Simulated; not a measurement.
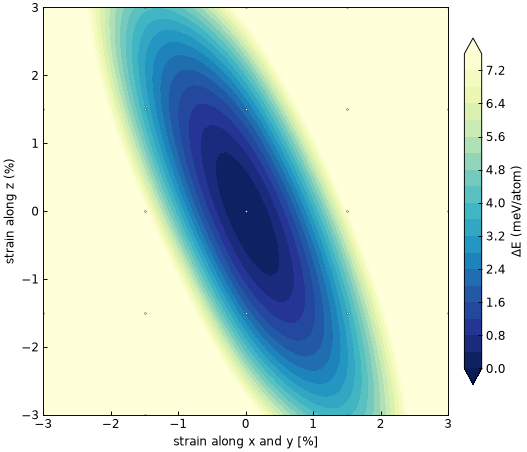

SiO2 (P6_422, No. 181; 9 atoms in the cell). 
- The cell is strained homogeneously, by one strain along x and y and another along z, with fractional coordinates fixed (x along [1 0 0], z along [0 0 1] of the conventional cell).
- Coordinates scanned: (1) strain along x and y; (2) strain along z.
- Grid: 5 × 5 points.
- Points are written as (first, second).
- All energies are given in meV/atom relative to the lowest grid point.
- These are results of DFT LDA, scalar-relativistic, plane waves, PAW, not measurements. Settings: cutoff 420 eV, k-mesh 6×6×4 in the order of the run's cell vectors, gaussian smearing 0.05 eV, no spin polarisation.

The picture shows filled contours, dots at the grid points, one colour for all values above the top of the scale. Between grid points the surface is interpolated.

### Estimate the clamped-ion elastic constants that this map fixes.

With the cell volume of 121.5 Å³, the curvatures of the interpolated surface at its minimum give C₁₁ + C₂₂ + 2C₁₂ ≈ 810 GPa, C₃₃ ≈ 240 GPa and C₁₃ + C₂₃ ≈ 330 GPa (clamped ions, Cartesian axes of the cell). A stretch of 1 % along z with free sides (kept equal in x and y) would change the in-plane lengths by about −0.41 %.
